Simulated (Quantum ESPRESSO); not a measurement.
## ZrO₂: 7 runs along one coordinate

System: ZrO₂ (P4₂/nmc, 6 atoms in the cell).
Method: Kohn-Sham DFT of a periodic cell, PBE, GBRV 1.5 PBE, no spin polarisation (Quantum ESPRESSO 7.5).

The 7 runs differ only in the geometry, by an even scaling of the cell at fixed fractional positions. The structure derives from an entry of the Crystallography Open Database.

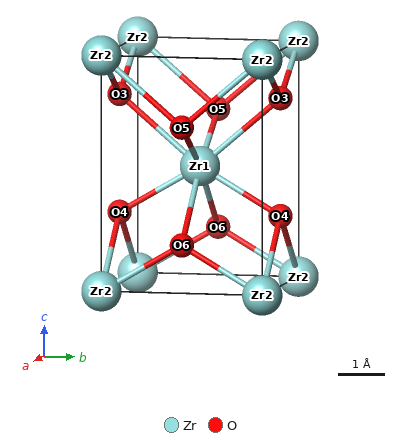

Figure 1. The structure of run 4 (ball-and-stick view of the cell of the calculation, seen slightly off an axis; atoms are numbered from 1 in the order of the input).

## Input file of run 4
```
&CONTROL
  calculation = 'scf'
  prefix = 'pwscf'
  outdir = './tmp'
  pseudo_dir = './pseudo'
  tprnfor = .true.
  tstress = .true.
  disk_io = 'low'
/
&SYSTEM
  ibrav = 0
  A = 3.5961
  nat = 6
  ntyp = 2
  ecutwfc = 45
  ecutrho = 360
  nbnd = 33
  occupations = 'smearing'
  smearing = 'fd'
  degauss = 0.00367493
/
&ELECTRONS
  conv_thr = 1.2d-09
  electron_maxstep = 120
  mixing_beta = 0.5
/
ATOMIC_SPECIES
Zr    91.2240 zr_pbe_v1.uspp.F.UPF
O     15.9990 o_pbe_v1.2.uspp.F.UPF
CELL_PARAMETERS alat
   1.0000000000    0.0000000000    0.0000000000
   0.0000000000    1.0000000000    0.0000000000
   0.0000000000    0.0000000000    1.4396151386
ATOMIC_POSITIONS alat
Zr     0.5000000000    0.5000000000    0.7198075693
Zr     0.0000000000    0.0000000000    0.0000000000
O      0.5000000000    0.0000000000    1.1473732655
O      0.5000000000    0.0000000000    0.4275656962
O      0.0000000000    0.5000000000    1.0120494425
O      0.0000000000    0.5000000000    0.2922418731
K_POINTS automatic
7 7 5 0 0 0
```

## File bands.in of run 4
```
&CONTROL
  calculation = 'bands'
  prefix = 'pwscf'
  outdir = './tmp'
  pseudo_dir = './pseudo'
  disk_io = 'low'
  verbosity = 'high'
/
&SYSTEM
  ibrav = 0
  A = 3.5961
  nat = 6
  ntyp = 2
  ecutwfc = 45
  ecutrho = 360
  nbnd = 33
  occupations = 'smearing'
  smearing = 'fd'
  degauss = 0.00367493
/
&ELECTRONS
  conv_thr = 1d-08
  electron_maxstep = 120
  mixing_beta = 0.5
  diago_full_acc = .true.
/
ATOMIC_SPECIES
Zr    91.2240 zr_pbe_v1.uspp.F.UPF
O     15.9990 o_pbe_v1.2.uspp.F.UPF
CELL_PARAMETERS alat
   1.0000000000    0.0000000000    0.0000000000
   0.0000000000    1.0000000000    0.0000000000
   0.0000000000    0.0000000000    1.4396151386
ATOMIC_POSITIONS alat
Zr     0.5000000000    0.5000000000    0.7198075693
Zr     0.0000000000    0.0000000000    0.0000000000
O      0.5000000000    0.0000000000    1.1473732655
O      0.5000000000    0.0000000000    0.4275656962
O      0.0000000000    0.5000000000    1.0120494425
O      0.0000000000    0.5000000000    0.2922418731
K_POINTS crystal
60
 0.0000000000  0.0000000000  0.0000000000 1
 0.0000000000  0.0833333333  0.0000000000 1
 0.0000000000  0.1666666667  0.0000000000 1
 0.0000000000  0.2500000000  0.0000000000 1
 0.0000000000  0.3333333333  0.0000000000 1
 0.0000000000  0.4166666667  0.0000000000 1
 0.0000000000  0.5000000000  0.0000000000 1
 0.0833333333  0.5000000000  0.0000000000 1
 0.1666666667  0.5000000000  0.0000000000 1
 0.2500000000  0.5000000000  0.0000000000 1
 0.3333333333  0.5000000000  0.0000000000 1
 0.4166666667  0.5000000000  0.0000000000 1
 0.5000000000  0.5000000000  0.0000000000 1
 0.4444444444  0.4444444444  0.0000000000 1
 0.3888888889  0.3888888889  0.0000000000 1
 0.3333333333  0.3333333333  0.0000000000 1
 0.2777777778  0.2777777778  0.0000000000 1
 0.2222222222  0.2222222222  0.0000000000 1
 0.1666666667  0.1666666667  0.0000000000 1
 0.1111111111  0.1111111111  0.0000000000 1
 0.0555555556  0.0555555556  0.0000000000 1
 0.0000000000  0.0000000000  0.0000000000 1
 0.0000000000  0.0000000000  0.1250000000 1
 0.0000000000  0.0000000000  0.2500000000 1
 0.0000000000  0.0000000000  0.3750000000 1
 0.0000000000  0.0000000000  0.5000000000 1
 0.0000000000  0.0833333333  0.5000000000 1
 0.0000000000  0.1666666667  0.5000000000 1
 0.0000000000  0.2500000000  0.5000000000 1
 0.0000000000  0.3333333333  0.5000000000 1
 0.0000000000  0.4166666667  0.5000000000 1
 0.0000000000  0.5000000000  0.5000000000 1
 0.0714285714  0.5000000000  0.5000000000 1
 0.1428571429  0.5000000000  0.5000000000 1
 0.2142857143  0.5000000000  0.5000000000 1
 0.2857142857  0.5000000000  0.5000000000 1
 0.3571428571  0.5000000000  0.5000000000 1
 0.4285714286  0.5000000000  0.5000000000 1
 0.5000000000  0.5000000000  0.5000000000 1
 0.4500000000  0.4500000000  0.5000000000 1
 0.4000000000  0.4000000000  0.5000000000 1
 0.3500000000  0.3500000000  0.5000000000 1
 0.3000000000  0.3000000000  0.5000000000 1
 0.2500000000  0.2500000000  0.5000000000 1
 0.2000000000  0.2000000000  0.5000000000 1
 0.1500000000  0.1500000000  0.5000000000 1
 0.1000000000  0.1000000000  0.5000000000 1
 0.0500000000  0.0500000000  0.5000000000 1
 0.0000000000  0.0000000000  0.5000000000 1
 0.0000000000  0.5000000000  0.0000000000 1
 0.0000000000  0.5000000000  0.1000000000 1
 0.0000000000  0.5000000000  0.2000000000 1
 0.0000000000  0.5000000000  0.3000000000 1
 0.0000000000  0.5000000000  0.4000000000 1
 0.0000000000  0.5000000000  0.5000000000 1
 0.5000000000  0.5000000000  0.0000000000 1
 0.5000000000  0.5000000000  0.1250000000 1
 0.5000000000  0.5000000000  0.2500000000 1
 0.5000000000  0.5000000000  0.3750000000 1
 0.5000000000  0.5000000000  0.5000000000 1
```

Command:
```bash
OMP_NUM_THREADS=1 mpirun -n 2 pw.x -nk 2 -in pw.in > pw.out
OMP_NUM_THREADS=1 mpirun -n 2 pw.x -nk 2 -in bands.in > bands.out
```

Lattice vectors (Å) and fractional positions of run 4:
```
   3.596100    0.000000    0.000000
   0.000000    3.596100    0.000000
   0.000000    0.000000    5.177000
Zr  0.500000  0.500000  0.500000
Zr  0.000000  0.000000  0.000000
O   0.500000  0.000000  0.797000
O   0.500000  0.000000  0.297000
O   0.000000  0.500000  0.703000
O   0.000000  0.500000  0.203000
```

Run 3 has the same physical settings and fractional positions; its lattice vectors (Å) are:
```
   3.571964    0.000000    0.000000
   0.000000    3.571964    0.000000
   0.000000    0.000000    5.142254
```

## Results, with one run withheld

```csv
run,volume per atom (Å³),"free energy per atom, from the lowest run given (meV)",pressure (GPa),gap on the mesh (eV)
1,10.489,62.11,23.03,4.20
2,10.712,34.45,16.51,4.14
3,10.935,?,?,?
4,11.158,4.19,5.32,4.03
5,11.381,0.00,0.52,3.97
6,11.604,2.16,−3.81,3.91
7,11.828,10.06,−7.72,3.84
```

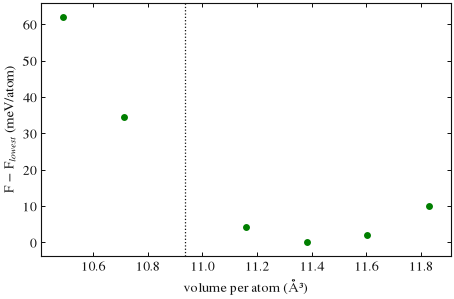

Figure 2. Free energy per atom of the runs given; the dotted line marks run 3.

What should run 3 give?

A cubic polynomial in V^(−2/3) (the Birch–Murnaghan form), fitted to the 6 runs given, misses them by at most 0.01 meV per atom. With x = V^(−2/3) − 0.20002 Å⁻², it reads F = 3.525 + 2609.5 x + 4.7518e+05 x² + 3.0414e+05 x³ (meV per atom). At run 3 it gives 15.42 meV per atom, and the run itself gives 15.42. The slope of the fit gives a pressure −dF/dV of 10.77 GPa there, and the run prints 10.63 GPa. The two needn't agree exactly: the fit is approximate, and the printed stress carries an error of its own. The fit has its minimum at 11.413 Å³ per atom, where V d²F/dV² gives 230 GPa. Cell shape and fractional positions are held, so this is the stiffness under even scaling; the relaxed bulk modulus wasn't computed. The gap on the mesh goes, without turning, from 4.20 eV in run 1 to 3.84 eV in run 7; run 3 has 4.08 eV. These are gaps of this functional on this mesh, which can miss the band edges; they aren't the measured gap.

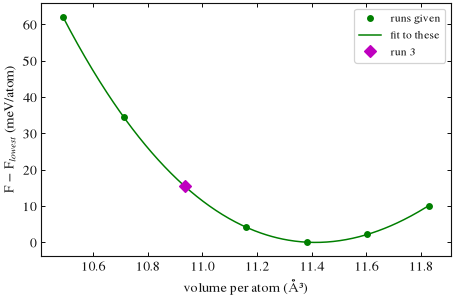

Figure 3. The fit and the withheld run.

## Some lines of the output (run 3)
```
[...]
     total energy              =    -327.60435098 Ry
     total energy              =    -328.21623952 Ry
     total energy              =    -328.40885107 Ry
     total energy              =    -328.41179946 Ry
     total energy              =    -328.41180356 Ry
     total energy              =    -328.41183470 Ry
     total energy              =    -328.41183956 Ry
     total energy              =    -328.41183969 Ry
     total energy              =    -328.41183973 Ry
     the Fermi energy is    13.0946 ev
!    total energy              =    -328.41183973 Ry
     The total energy is F=E-TS. E is the sum of the following terms:
     Computing stress (Cartesian axis) and pressure
          total   stress  (Ry/bohr**3)                   (kbar)     P=      106.30
```

Notes on the run: negative rho.

Wall times with 6 atoms in the input: PBE single point (6 runs), 24 to 28 s each; PBE band structure, 56 s. They ran on 2 MPI ranks of Arm Neoverse V1. Each time covers all that its run computed. The hosts were shared, so the times are rough.
